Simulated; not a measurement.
## Electronic structure of MgSe2 in real space

Input

```
crystal:
  lattice:
    - [6.4434168366, 0.0, 0.0]
    - [0.0, 6.4434168366, 0.0]
    - [0.0, 0.0, 6.4434168366]
  atoms:
    - { symbol: Mg, position: [0.5, 0.5, 0.0] }
    - { symbol: Mg, position: [0.5, 0.0, 0.5] }
    - { symbol: Mg, position: [0.0, 0.5, 0.5] }
    - { symbol: Mg, position: [0.0, 0.0, 0.0] }
    - { symbol: Se, position: [0.1064510435, 0.8935489565, 0.3935489565] }
    - { symbol: Se, position: [0.8935489565, 0.3935489565, 0.1064510435] }
    - { symbol: Se, position: [0.3935489565, 0.1064510435, 0.8935489565] }
    - { symbol: Se, position: [0.6064510435, 0.6064510435, 0.6064510435] }
    - { symbol: Se, position: [0.8935489565, 0.1064510435, 0.6064510435] }
    - { symbol: Se, position: [0.1064510435, 0.6064510435, 0.8935489565] }
    - { symbol: Se, position: [0.6064510435, 0.8935489565, 0.1064510435] }
    - { symbol: Se, position: [0.3935489565, 0.3935489565, 0.3935489565] }
kpoints:
  mp_grid: { grid: [4, 4, 4] }
  band_path:
    path:
      - [0.0, 0.0, 0.0]
      - [0.0, 0.5, 0.0]
      - [0.5, 0.5, 0.0]
      - [0.5, 0.5, 0.5]
      - [0.5, 0.0, 0.0]
    npoints: 1
hamiltonian:
  xc: r2scan
  dispersion: rvv10
scf:
  occupations: { method: fermi_dirac, width: 0.03 }
  n_extra_bands: 7
output:
  forces: true
  stress: true
  eigenvalues: true
  write_density: true
  write_potential: true
  elf: true
  volumetric_format: npy
```

Launched as:

```sh
dft run input.yaml --threads 4 --pin off --max-ram 4608MiB --backend cpu --events-out ev --progress --plain --runs-dir out
```

Below, planes, directions and counts refer to the conventional cell (a = 6.44 Å, b = 6.44 Å, c = 6.44 Å, α = 90.00°, β = 90.00°, γ = 90.00°).

Space group Pa-3; a cell that goes back to a database of computed crystals (as listed there, or changed since), not necessarily the ambient phase; started from the database structure prototype, which need not be the ambient phase.

All numbers below come from an electronic-structure code, DFT, r2SCAN+rVV10, plane waves, PAW.

Core electrons are frozen (PAW), and the valence fields are smoothed inside the atomic spheres.

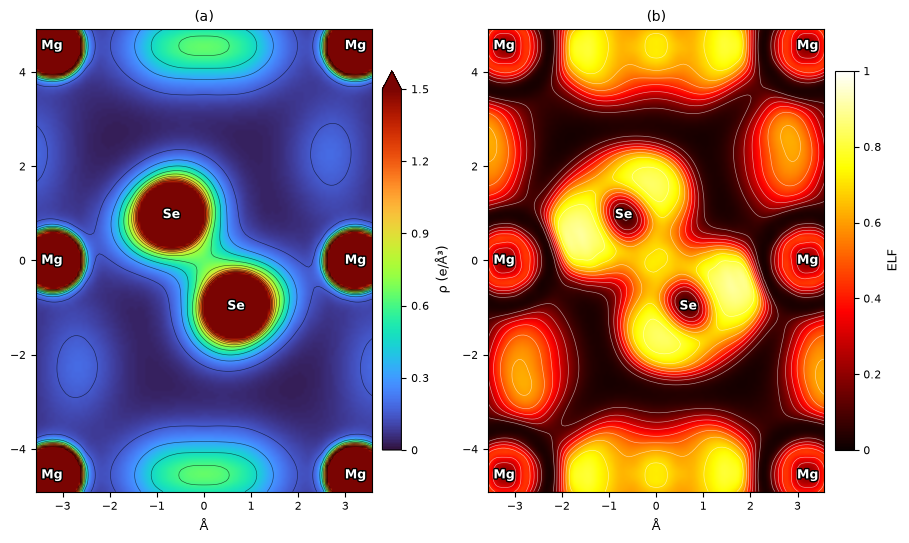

Figure 1. (a) valence electron density; (b) ELF on the (011) plane of the conventional cell.

Q: What does the map show?

A: Atoms in the plane: Mg and Se. Se–Se (2.38 Å): the density is about 0.64 e/Å³ at the midpoint; the ELF peaks at about 0.70 between the atoms. Mg–Se (2.72 Å): ρ at the midpoint is about 0.28 e/Å³; the ELF is about 0.85 at the midpoint (an ionic contact with no shared pair). Between the atoms the lowest density in this plane is 0.03 e/Å³.

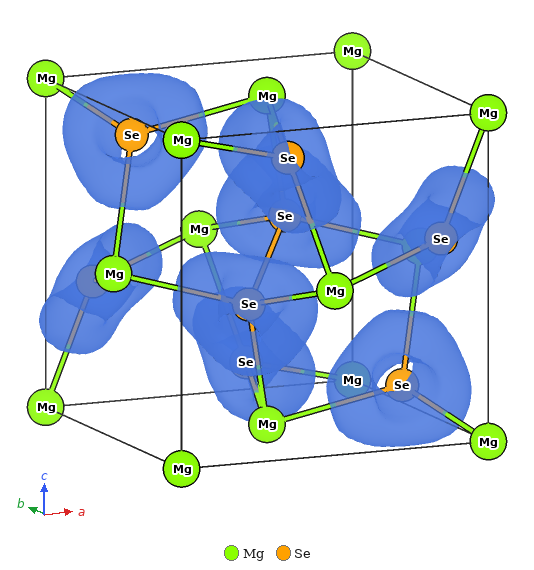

Figure 2. Isosurface of the ELF at 0.75 (blue), seen slightly off an axis. Core shells and regions of very low density are left out. Sticks mark near contacts.

Q: Describe the localisation domains.

A: At this value the surface marks out eight regions wrapped around Se (the valence shell of each), counted in one cell of 12 atoms. Any copies at cell faces, edges or corners count once.

Q: Does the calculation give a band gap?

A: It is gapped, with a Kohn–Sham gap of 2.1 eV on the k-point mesh, an upper bound to the gap of this method.

Timing: the r2SCAN+rVV10 single point behind this (12 atoms in its input) took 16 s (wall time) on 4 threads of Arm Neoverse V2, with a peak memory of 1.6 GiB. The host was shared, so the time is rough. The program was a development build.
